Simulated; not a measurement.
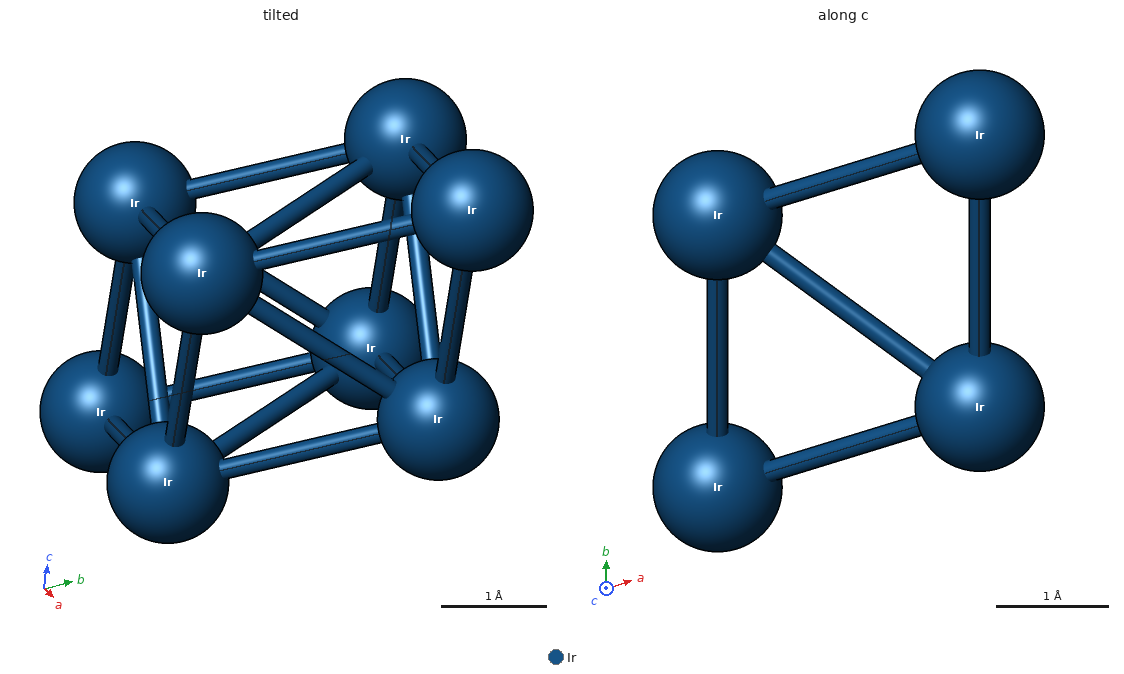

An orthographic ball-and-stick view of the structure, slightly off an axis and along the c axis. Lines trace the edges of the simulation cell.

Full input:
```yaml
crystal:
  lattice:
    - [-0.027701271, 2.090207754, 1.99667997]
    - [1.998311715, -0.015069645, 1.984048344]
    - [1.953717084, 2.032981497, 0.029524986]
  atoms:
    - { symbol: Ir, position: [0.0, 0.0, 0.0] }
basis:
  ecutwfc: 420
kpoints:
  mp_grid: { grid: [16, 16, 16] }
hamiltonian:
  xc: pbe
scf:
  occupations: { method: gaussian, width: 0.1 }
output:
  forces: true
  stress: true
  eigenvalues: true
```
Run as:
```sh
dft run input.yaml --threads 1 --pin off --max-ram 1331MiB --backend cpu --events-out ev --progress --plain --runs-dir out
```

The numbers come from an electronic-structure code, DFT PBE, scalar-relativistic, plane waves, PAW, using a plane-wave cutoff of 420 eV, 16×16×16 k-points, Gaussian smearing of 0.1 eV, no spin polarisation.

How large a gap does the method give, if there is one?

Answer. No gap: in this calculation bands cross the Fermi level.

What is the computed pressure?

Answer. The computed pressure is -28.8 GPa (stretched: it would shrink). The stress isn't hydrostatic: its largest component is 35.4 GPa in size.

The model was built from a structure as deposited in the Crystallography Open Database. The cell was then strained or its atoms displaced on purpose. An electronic-structure calculation with the program was run on it.

At this level of theory the cell isn't at rest (stretched, at -29 GPa), so its distances can differ from those at equilibrium, the more so the softer the solid.

Time and hardware: the PBE single point behind this took 49 s on one thread (processor not recorded). The program was a development build.
